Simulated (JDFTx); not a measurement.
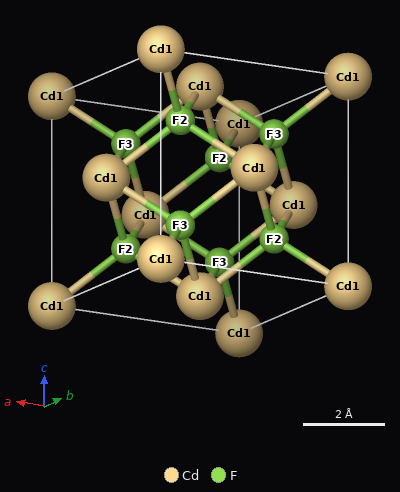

**Figure 1.** The starting structure (ball-and-stick view of the cell 4 times as large as that of the calculation, set on its symmetry axes, seen at an oblique angle; atoms are numbered from 1 in the order of the input). An atom can appear more than once, as a periodic image. Near neighbours in the periodic cell (some may lie outside the picture): Cd has 8 F at 2.33 Å; F has 4 Cd at 2.33 Å.

**Geometry relaxation, with input and output: CdF₂ (part 1 of 2)**

The run: geometry relaxation of CdF₂ (Fm-3m, 3 atoms in the cell). Method and program: Kohn-Sham DFT of a periodic cell, r2SCAN, SG15-PBE-1.2, no spin polarisation (JDFTx 1.7.0 (patched build)).

The structure derives from an entry of the Crystallography Open Database.

## Output
```
*************** JDFTx 1.7.0 (patched build) ***************

Input parsed successfully to the following command list (including defaults):
[... the input with its defaults ...]

---------- Setting up symmetries ----------

Found 48 point-group symmetries of the bravais lattice
Found 48 space-group symmetries with basis
Applied RMS atom displacement 4.08249e-11 bohrs to make symmetries exact.

---------- Initializing the Grid ----------
R =
[            0      5.09092      5.09092  ]
[      5.09092            0      5.09092  ]
[      5.09092      5.09092            0  ]
unit cell volume = 263.888
G =
[  -0.617097   0.617097   0.617097  ]
[   0.617097  -0.617097   0.617097  ]
[   0.617097   0.617097  -0.617097  ]
Minimum fftbox size, Smin = [  68  68  68  ]
Chosen fftbox size, S = [  70  70  70  ]

---------- Initializing tighter grid for wavefunction operations ----------
R =
[            0      5.09092      5.09092  ]
[      5.09092            0      5.09092  ]
[      5.09092      5.09092            0  ]
unit cell volume = 263.888
G =
[  -0.617097   0.617097   0.617097  ]
[   0.617097  -0.617097   0.617097  ]
[   0.617097   0.617097  -0.617097  ]
Minimum fftbox size, Smin = [  48  48  48  ]
Chosen fftbox size, S = [  48  48  48  ]

---------- Exchange Correlation functional ----------
Initialized LibXC exchange functional 'Re-regularized SCAN exchange by Furness et al'
Initialized LibXC correlation functional 'Re-regularized SCAN correlation by Furness et al'

---------- Setting up pseudopotentials ----------
Width of ionic core gaussian charges (only for fluid interactions / plotting) set to 0

Reading pseudopotential file 'pseudo/Cd.upf':
  'Cd' pseudopotential, 'PBE' functional
  Generated using ONCVPSP code by D. R. Hamann
  20 valence electrons, 0 orbitals, 6 projectors, 602 radial grid points, with lMax = 2
  Core radius for overlap checks: 2.66 bohrs.

Reading pseudopotential file 'pseudo/F.upf':
  'F' pseudopotential, 'PBE' functional
  Generated using ONCVPSP code by D. R. Hamann
  7 valence electrons, 0 orbitals, 4 projectors, 602 radial grid points, with lMax = 1
  Core radius for overlap checks: 1.46 bohrs.

Initialized 2 species with 3 total atoms.

Folded 1 k-points by 4x4x4 to 64 k-points.

---------- Setting up k-points, bands, fillings ----------
Reduced to 8 k-points under symmetry.
Computing the number of bands and number of electrons
Calculating initial fillings.
nElectrons:  34.000000   nBands: 24   nStates: 8

----- Setting up reduced wavefunction bases (one per k-point) -----
average nbasis = 4455.891 , ideal nbasis = 4456.238

---------- Setting up ewald sum ----------
Optimum gaussian width for ewald sums = 2.161118 bohr.
Real space sum over 1331 unit cells with max indices [  5  5  5  ]
Reciprocal space sum over 3375 terms with max indices [  7  7  7  ]

---------- Allocating electronic variables ----------
Initializing wave functions:  (No orbitals for LCAO)  bandwidth-limited random numbers

--------- Lattice Minimization ---------

Setting the auxilliary hamiltonian equal to the subspace hamiltonian.

-------- Electronic minimization -----------
Will mix electronic and kinetic density at each iteration.
	FillingsUpdate:  mu: +1.599759112  nElectrons: 34.000000
	FillingsUpdate:  mu: -0.327824842  nElectrons: 34.000000
SCF: Cycle:  0   F: -194.027338586330217   dF: -7.244e+01   |Residual|: 1.165e+01   |deigs|: 2.937e+00
	FillingsUpdate:  mu: -0.674688501  nElectrons: 34.000000
SCF: Cycle:  1   F: -195.934398516675259   dF: -1.907e+00   |Residual|: 1.557e+01   |deigs|: 6.646e-01
	FillingsUpdate:  mu: -0.992577854  nElectrons: 34.000000
SCF: Cycle:  2   F: -166.944647269391425   dF: +2.899e+01   |Residual|: 3.206e+01   |deigs|: 1.181e+00
	FillingsUpdate:  mu: -0.633165340  nElectrons: 34.000000
SCF: Cycle:  3   F: -188.303669226586436   dF: -2.136e+01   |Residual|: 2.376e+01   |deigs|: 8.851e-01
	FillingsUpdate:  mu: -0.584097368  nElectrons: 34.000000
SCF: Cycle:  4   F: -88.375801390495127   dF: +9.993e+01   |Residual|: 6.388e+01   |deigs|: 1.784e+00
	FillingsUpdate:  mu: +0.062098809  nElectrons: 34.000000
SCF: Cycle:  5   F: -139.828078334137530   dF: -5.145e+01   |Residual|: 3.365e+01   |deigs|: 1.596e+00
	FillingsUpdate:  mu: +0.899861252  nElectrons: 34.000000
SCF: Cycle:  6   F: -184.641824338533553   dF: -4.481e+01   |Residual|: 1.842e+01   |deigs|: 2.282e+00
	FillingsUpdate:  mu: +0.696119516  nElectrons: 34.000000
SCF: Cycle:  7   F: -196.112220226415616   dF: -1.147e+01   |Residual|: 1.176e+01   |deigs|: 2.702e-01
	FillingsUpdate:  mu: +0.379785515  nElectrons: 34.000000
SCF: Cycle:  8   F: -202.856329321676242   dF: -6.744e+00   |Residual|: 3.529e+00   |deigs|: 2.859e-01
	FillingsUpdate:  mu: +0.413141066  nElectrons: 34.000000
SCF: Cycle:  9   F: -202.742567897059899   dF: +1.138e-01   |Residual|: 4.034e+00   |deigs|: 3.948e-02
	FillingsUpdate:  mu: +0.410007782  nElectrons: 34.000000
SCF: Cycle: 10   F: -202.834000985831409   dF: -9.143e-02   |Residual|: 3.765e+00   |deigs|: 1.005e-02
	FillingsUpdate:  mu: +0.476067833  nElectrons: 34.000000
SCF: Cycle: 11   F: -203.170517631776704   dF: -3.365e-01   |Residual|: 2.816e+00   |deigs|: 1.019e-01
	FillingsUpdate:  mu: +0.443942106  nElectrons: 34.000000
SCF: Cycle: 12   F: -203.273753912996995   dF: -1.032e-01   |Residual|: 1.812e+00   |deigs|: 3.528e-02
	FillingsUpdate:  mu: +0.396196019  nElectrons: 34.000000
SCF: Cycle: 13   F: -203.315542362124972   dF: -4.179e-02   |Residual|: 1.347e+00   |deigs|: 3.227e-02
	FillingsUpdate:  mu: +0.300000000  nElectrons: 34.000000
SCF: Cycle: 14   F: -203.324485509853503   dF: -8.943e-03   |Residual|: 9.875e-01   |deigs|: 5.558e-02
	FillingsUpdate:  mu: +0.300000000  nElectrons: 34.000000
SCF: Cycle: 15   F: -203.322441715093646   dF: +2.044e-03   |Residual|: 1.332e+00   |deigs|: 8.881e-03
	FillingsUpdate:  mu: +0.300000000  nElectrons: 34.000000
SCF: Cycle: 16   F: -203.303117990105477   dF: +1.932e-02   |Residual|: 1.692e+00   |deigs|: 1.458e-02
	FillingsUpdate:  mu: +0.300000000  nElectrons: 34.000000
SCF: Cycle: 17   F: -203.182121632941460   dF: +1.210e-01   |Residual|: 2.603e+00   |deigs|: 4.978e-02
	FillingsUpdate:  mu: +0.300000000  nElectrons: 34.000000
SCF: Cycle: 18   F: -203.285834145573915   dF: -1.037e-01   |Residual|: 2.044e+00   |deigs|: 5.962e-02
	FillingsUpdate:  mu: +0.186038522  nElectrons: 34.000000
SCF: Cycle: 19   F: -162.868838982861178   dF: +4.042e+01   |Residual|: 4.786e+01   |deigs|: 2.626e+00
	FillingsUpdate:  mu: +0.300000000  nElectrons: 34.000000
SCF: Cycle: 20   F: -203.257574664288313   dF: -4.039e+01   |Residual|: 1.745e+00   |deigs|: 2.619e+00
	FillingsUpdate:  mu: +0.331220804  nElectrons: 34.000000
SCF: Cycle: 21   F: -203.313313630927894   dF: -5.574e-02   |Residual|: 2.494e-01   |deigs|: 4.977e-02
	FillingsUpdate:  mu: +0.300000000  nElectrons: 34.000000
SCF: Cycle: 22   F: -203.327910995887493   dF: -1.460e-02   |Residual|: 1.231e-01   |deigs|: 1.748e-02
	FillingsUpdate:  mu: +0.300000000  nElectrons: 34.000000
SCF: Cycle: 23   F: -203.328347740864217   dF: -4.367e-04   |Residual|: 4.289e-02   |deigs|: 1.436e-02
	FillingsUpdate:  mu: +0.300000000  nElectrons: 34.000000
SCF: Cycle: 24   F: -203.328378090528162   dF: -3.035e-05   |Residual|: 9.454e-03   |deigs|: 1.661e-03
	FillingsUpdate:  mu: +0.236296220  nElectrons: 34.000000
SCF: Cycle: 25   F: -128.010541601517644   dF: +7.532e+01   |Residual|: 7.332e+01   |deigs|: 1.970e+02
	FillingsUpdate:  mu: +0.300000000  nElectrons: 34.000000
SCF: Cycle: 26   F: -203.328358781786648   dF: -7.532e+01   |Residual|: 6.678e-03   |deigs|: 1.970e+02
	FillingsUpdate:  mu: +0.300000000  nElectrons: 34.000000
SCF: Cycle: 27   F: -203.328384761331080   dF: -2.598e-05   |Residual|: 9.864e-03   |deigs|: 1.885e-02
	FillingsUpdate:  mu: +0.300000000  nElectrons: 34.000000
SCF: Cycle: 28   F: -203.328385983801297   dF: -1.222e-06   |Residual|: 5.168e-03   |deigs|: 3.228e-03
	FillingsUpdate:  mu: +0.300000000  nElectrons: 34.000000
SCF: Cycle: 29   F: -203.328385103948278   dF: +8.799e-07   |Residual|: 5.161e-03   |deigs|: 5.494e-04
	FillingsUpdate:  mu: +0.300000000  nElectrons: 34.000000
SCF: Cycle: 30   F: -203.328382006463670   dF: +3.097e-06   |Residual|: 5.076e-03   |deigs|: 8.105e-04
	FillingsUpdate:  mu: +0.300000000  nElectrons: 34.000000
SCF: Cycle: 31   F: -203.328386902885910   dF: -4.896e-06   |Residual|: 4.964e-03   |deigs|: 9.315e-04
	FillingsUpdate:  mu: +0.300000000  nElectrons: 34.000000
SCF: Cycle: 32   F: -203.328386750451813   dF: +1.524e-07   |Residual|: 4.962e-03   |deigs|: 2.905e-04
	FillingsUpdate:  mu: +0.300000000  nElectrons: 34.000000
SCF: Cycle: 33   F: -203.328386205008485   dF: +5.454e-07   |Residual|: 4.965e-03   |deigs|: 2.947e-03
	FillingsUpdate:  mu: +0.300000000  nElectrons: 34.000000
SCF: Cycle: 34   F: -203.328386315882540   dF: -1.109e-07   |Residual|: 4.961e-03   |deigs|: 1.899e-03
	FillingsUpdate:  mu: +0.300000000  nElectrons: 34.000000
SCF: Cycle: 35   F: -203.328386339817058   dF: -2.393e-08   |Residual|: 4.960e-03   |deigs|: 1.926e-04
	FillingsUpdate:  mu: +0.300000000  nElectrons: 34.000000
SCF: Cycle: 36   F: -203.328386822970089   dF: -4.832e-07   |Residual|: 2.930e-03   |deigs|: 2.161e-04
	FillingsUpdate:  mu: +0.300000000  nElectrons: 34.000000
SCF: Cycle: 37   F: -203.328387339340708   dF: -5.164e-07   |Residual|: 9.172e-04   |deigs|: 1.037e-04
	FillingsUpdate:  mu: +0.300000000  nElectrons: 34.000000
SCF: Cycle: 38   F: -203.328387346791374   dF: -7.451e-09   |Residual|: 2.176e-04   |deigs|: 2.311e-05
	FillingsUpdate:  mu: +0.300000000  nElectrons: 34.000000
SCF: Cycle: 39   F: -203.328387345833079   dF: +9.583e-10   |Residual|: 7.196e-05   |deigs|: 1.043e-05
	FillingsUpdate:  mu: +0.300000000  nElectrons: 34.000000
SCF: Cycle: 40   F: -203.328387350756174   dF: -4.923e-09   |Residual|: 6.931e-05   |deigs|: 2.655e-03
	FillingsUpdate:  mu: +0.300000000  nElectrons: 34.000000
SCF: Cycle: 41   F: -203.328387350919513   dF: -1.633e-10   |Residual|: 9.138e-06   |deigs|: 2.885e-04
	FillingsUpdate:  mu: +0.300000000  nElectrons: 34.000000
SCF: Cycle: 42   F: -203.328387350926022   dF: -6.509e-12   |Residual|: 2.482e-06   |deigs|: 1.794e-05
SCF: Converged (|Delta E|<1.000000e-09 for 2 iters).

Setting wave functions to eigenvectors of Hamiltonian
# Lattice vectors:
R =
[            0      5.09092      5.09092  ]
[      5.09092            0      5.09092  ]
[      5.09092      5.09092            0  ]
unit cell volume = 263.888

# Strain tensor in Cartesian coordinates:
[            0            0            0  ]
[            0            0            0  ]
[            0            0            0  ]

# Stress tensor in Cartesian coordinates [Eh/a0^3]:
[  3.34264e-05            0            0  ]
[            0  3.34264e-05            0  ]
[            0            0  3.34264e-05  ]

# Ionic positions in cartesian coordinates:
ion Cd   0.000000000033334   0.000000000033333   0.000000000033333 1
ion F   7.636383269583333   7.636383269583333   7.636383269583333 1
ion F   2.545461089883334   2.545461089883333   2.545461089883333 1

# Forces in Cartesian coordinates:
force Cd  -0.000000000000000  -0.000000000000000  -0.000000000000000 1
force F  -0.000000000000000   0.000000000000000  -0.000000000000000 1
force F   0.000000000000000   0.000000000000000  -0.000000000000000 1

# Energy components:
   Eewald =     -139.4216597024626196
       EH =       54.5822827985246732
     Eloc =     -152.0398460117963282
      Enl =      -22.8404023219675238
      Exc =      -23.2808638754839983
       KE =       79.6721017622598424
-------------------------------------
     Etot =     -203.3283873509259365
       TS =        0.0000000000000853
-------------------------------------
        F =     -203.3283873509260218

LatticeMinimize: Iter:   0  F: -203.328387350926022  |grad|_K:  2.382e-03

-------- Electronic minimization -----------
Will mix electronic and kinetic density at each iteration.
	FillingsUpdate:  mu: +0.300000000  nElectrons: 34.000000
	FillingsUpdate:  mu: +0.300000000  nElectrons: 34.000000
SCF: Cycle:  0   F: -203.328385627031821   dF: -5.348e-06   |Residual|: 1.890e-02   |deigs|: 2.389e-06
	FillingsUpdate:  mu: +0.300000000  nElectrons: 34.000000
SCF: Cycle:  1   F: -203.328391807579862   dF: -6.181e-06   |Residual|: 6.385e-03   |deigs|: 5.641e-04
	FillingsUpdate:  mu: +0.300000000  nElectrons: 34.000000
SCF: Cycle:  2   F: -203.328392769190941   dF: -9.616e-07   |Residual|: 6.454e-04   |deigs|: 2.829e-04
	FillingsUpdate:  mu: +0.300000000  nElectrons: 34.000000
SCF: Cycle:  3   F: -203.328392806621309   dF: -3.743e-08   |Residual|: 4.010e-04   |deigs|: 1.440e-05
	FillingsUpdate:  mu: +0.300000000  nElectrons: 34.000000
SCF: Cycle:  4   F: -203.328392812533536   dF: -5.912e-09   |Residual|: 1.985e-04   |deigs|: 2.370e-05
	FillingsUpdate:  mu: +0.300000000  nElectrons: 34.000000
SCF: Cycle:  5   F: -203.328392813690243   dF: -1.157e-09   |Residual|: 1.300e-04   |deigs|: 9.095e-06
	FillingsUpdate:  mu: +0.300000000  nElectrons: 34.000000
SCF: Cycle:  6   F: -203.328392813875723   dF: -1.855e-10   |Residual|: 5.984e-05   |deigs|: 1.891e-06
	FillingsUpdate:  mu: +0.300000000  nElectrons: 34.000000
SCF: Cycle:  7   F: -203.328392813957549   dF: -8.183e-11   |Residual|: 1.712e-05   |deigs|: 2.719e-06
SCF: Converged (|Delta E|<1.000000e-09 for 2 iters).

Setting wave functions to eigenvectors of Hamiltonian
LatticeMinimize: 	Wolfe criterion not satisfied: alpha: 1  (E-E0)/|gdotd0|: -0.962884  gdotd/gdotd0: 0.927552 (taking cubic step)

-------- Electronic minimization -----------
Will mix electronic and kinetic density at each iteration.
	FillingsUpdate:  mu: +0.300000000  nElectrons: 34.000000
	FillingsUpdate:  mu: +0.300000000  nElectrons: 34.000000
SCF: Cycle:  0   F: -203.328376952564895   dF: -2.461e-05   |Residual|: 3.870e-02   |deigs|: 2.002e-06
	FillingsUpdate:  mu: +0.300000000  nElectrons: 34.000000
SCF: Cycle:  1   F: -203.328399577335233   dF: -2.262e-05   |Residual|: 1.182e-02   |deigs|: 1.120e-03
	FillingsUpdate:  mu: +0.300000000  nElectrons: 34.000000
SCF: Cycle:  2   F: -203.328402401551358   dF: -2.824e-06   |Residual|: 1.382e-03   |deigs|: 5.079e-04
	FillingsUpdate:  mu: +0.300000000  nElectrons: 34.000000
SCF: Cycle:  3   F: -203.328402487020128   dF: -8.547e-08   |Residual|: 8.519e-04   |deigs|: 1.209e-05
	FillingsUpdate:  mu: +0.300000000  nElectrons: 34.000000
SCF: Cycle:  4   F: -203.328402501162884   dF: -1.414e-08   |Residual|: 2.385e-04   |deigs|: 1.719e-05
	FillingsUpdate:  mu: +0.300000000  nElectrons: 34.000000
SCF: Cycle:  5   F: -203.328402505455955   dF: -4.293e-09   |Residual|: 1.717e-04   |deigs|: 8.984e-06
	FillingsUpdate:  mu: +0.300000000  nElectrons: 34.000000
SCF: Cycle:  6   F: -203.328402505947281   dF: -4.913e-10   |Residual|: 4.268e-05   |deigs|: 2.863e-06
	FillingsUpdate:  mu: +0.300000000  nElectrons: 34.000000
SCF: Cycle:  7   F: -203.328402506071797   dF: -1.245e-10   |Residual|: 3.172e-05   |deigs|: 9.141e-07
SCF: Converged (|Delta E|<1.000000e-09 for 2 iters).

Setting wave functions to eigenvectors of Hamiltonian
# Lattice vectors:
R =
[            0      5.08765      5.08765  ]
[      5.08765            0      5.08765  ]
[      5.08765      5.08765            0  ]
unit cell volume = 263.379

# Strain tensor in Cartesian coordinates:
[ -0.000643115            0            0  ]
[            0 -0.000643115            0  ]
[            0            0 -0.000643115  ]

# Stress tensor in Cartesian coordinates [Eh/a0^3]:
[  2.62832e-05            0            0  ]
[            0  2.62832e-05            0  ]
[            0            0  2.62832e-05  ]
```

Launch command: `jdftx -c 2 -i CdF2.in -o CdF2.out`.
